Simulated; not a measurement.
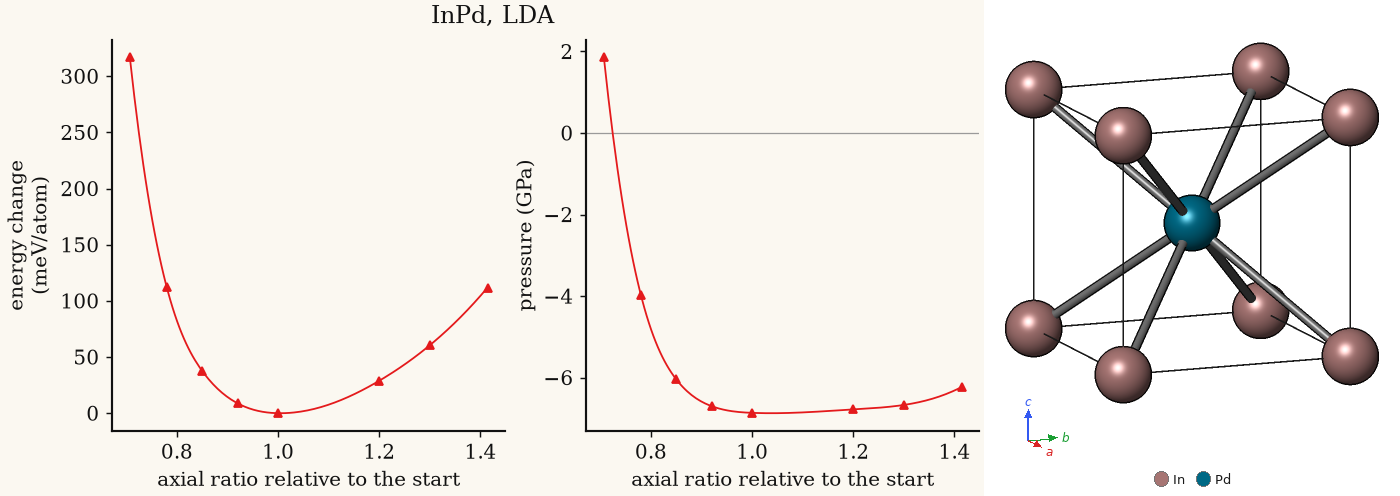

Caption: Energy change and pressure against relative axial ratio for InPd, space group Pm-3m (No. 221). The cell is drawn beside the plot.

The energy change is 317 meV/atom at relative axial ratio 0.707 and 112 meV/atom at 1.414; the lowest computed point is at relative axial ratio 1.000 (0 meV/atom), and no other minimum shows. The pressure goes from 1.855 GPa at relative axial ratio 0.707 to −6.232 GPa at 1.414, not monotonically, with a low of −6.865 GPa at 1.000, and changes sign near 0.73.

Method: deformation of a crystal at fixed volume, lengths along the axis scaled against those across it, fractional coordinates fixed, by plane-wave density functional theory with PAW datasets, free energies less that of the undisturbed cell, pressure positive in compression; scalar-relativistic. Level: LDA, no spin polarisation.

wave cutoff 420 eV; k mesh 16×16×16; occupations Gaussian; smearing width 0.15 eV; k shift (0, 0, 0) (mesh steps); start as given; path tetragonal; axis direction (0, 0, 1) (Cartesian unit vector).

Structure:
```yaml
crystal:
  lattice:
    - [3.27188, 0.00000, 0.00000]
    - [0.00000, 3.27188, 0.00000]
    - [0.00000, 0.00000, 3.27188]
  atoms:
    - { symbol: In, position: [0.00000, 0.00000, 0.00000] }
    - { symbol: Pd, position: [0.50000, 0.50000, 0.50000] }
```

Keep in mind: reference crystal is not relaxed.

Cost: 8 of the runs behind this (LDA single point; inputs of 2 atoms) took 2.9 to 9.4 s of wall time each (median 6.8 s), on one thread (processor not recorded). The program was a development build.
